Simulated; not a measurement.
Crystal: Yb, the input geometry of an electronic-structure calculation (not necessarily at equilibrium); the starting structure was generated, so it need not be a known form of this composition.

```
Yb
1.0
     3.66138    0.00000    0.00000
    -1.83069    3.17085    0.00000
     0.00000    0.00000    6.05257
Yb
2
Direct
  0.33333 0.66667 0.25000
  0.66667 0.33333 0.75000
```

**What does its first Brillouin zone look like, and which path through it is standard?**

It has a primitive hexagonal lattice (hP; extended symbol hP2). The zone is a hexagonal prism in its combinatorial type: 8 faces (6 with 4 edges, 2 with 6 edges), 18 edges, 12 vertices. Path: Γ–M–K–Γ–A–L–H–A | L–M | H–K.

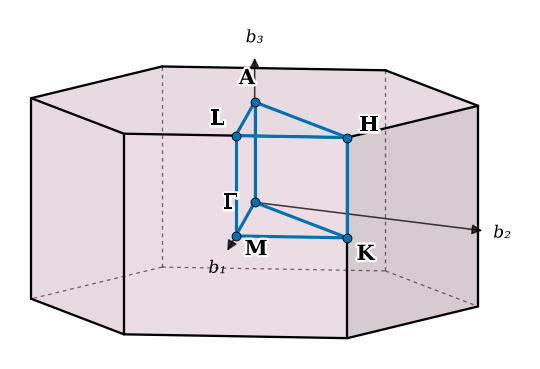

Labels and path follow the convention of Hinuma et al. (2017), as computed by seekpath; the arrows show the directions of the reciprocal primitive vectors b₁, b₂, b₃, in which coordinates are given; lengths include the factor 2π.

```json
{"point": "Γ", "k₁": "0", "k₂": "0", "k₃": "0", "length of k (1/Å)": "0.000"}
{"point": "A", "k₁": "0", "k₂": "0", "k₃": "1/2", "length of k (1/Å)": "0.519"}
{"point": "K", "k₁": "1/3", "k₂": "1/3", "k₃": "0", "length of k (1/Å)": "1.144"}
{"point": "H", "k₁": "1/3", "k₂": "1/3", "k₃": "1/2", "length of k (1/Å)": "1.256"}
{"point": "M", "k₁": "1/2", "k₂": "0", "k₃": "0", "length of k (1/Å)": "0.991"}
{"point": "L", "k₁": "1/2", "k₂": "0", "k₃": "1/2", "length of k (1/Å)": "1.119"}
```

Time and hardware: the calculation behind this (2 atoms in its input) took 1.9 min on one thread of Intel Xeon Platinum 8259CL (Skylake/Cascade Lake). Command: `dft run input.yaml --threads 1 --pin off --max-ram 3584MiB --backend cpu --events-out ev --progress --plain --runs-dir out`. The host was shared, so the time is rough. The program was a development build.
